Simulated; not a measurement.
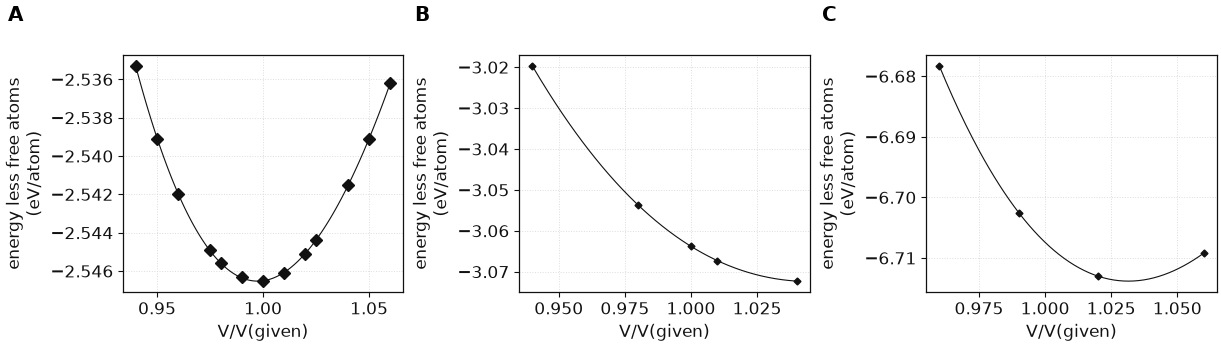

Each panel shows the energy less free atoms against V/V(given) for one of these solids: AgCl, Pm-3m (No. 221), 20.2 Å³/atom; CdS, P6_3mc (No. 186), 25.0 Å³/atom; ZrS₂, P-3m1 (No. 164), 22.3 Å³/atom.

Method: periodic Kohn-Sham DFT of a crystal at fixed atoms, scaled to the stated factor times the given cell; pressure positive in compression, energy less spherical unpolarised free atoms. Level: PBE.

Match the panels to the solids.

Answer. A is AgCl (energy less free atoms from −2.5465 eV/atom to −2.5353 eV/atom, V0 20.2 Å³/atom, B0 47.3 GPa); B is CdS (energy less free atoms from −3.0723 eV/atom to −3.0197 eV/atom); C is ZrS₂ (energy less free atoms from −6.7130 eV/atom to −6.6783 eV/atom).

For CdS, limits of the calculation: the volumes run don't bracket the minimum of the energy, so any equilibrium value is extrapolated; the atomic fractions, and in a volume scan the shape, are frozen while scaling, which makes layered, chain and framework solids too stiff.

For ZrS₂, limits of the calculation: the atomic fractions, and in a volume scan the shape, are frozen while scaling, which makes layered, chain and framework solids too stiff.

Timing: 22 timed runs behind this (inputs of 2 to 4 atoms) needed 6.2 to 62 s of wall time each (median 8 s), on one thread of various Intel Xeon processors. Launch command of the longest: `dft run input.yaml --threads 1 --pin off --max-ram 4096MiB --backend cpu --events-out ev --progress --plain --runs-dir out`. The hosts were shared, and the program was a development build.
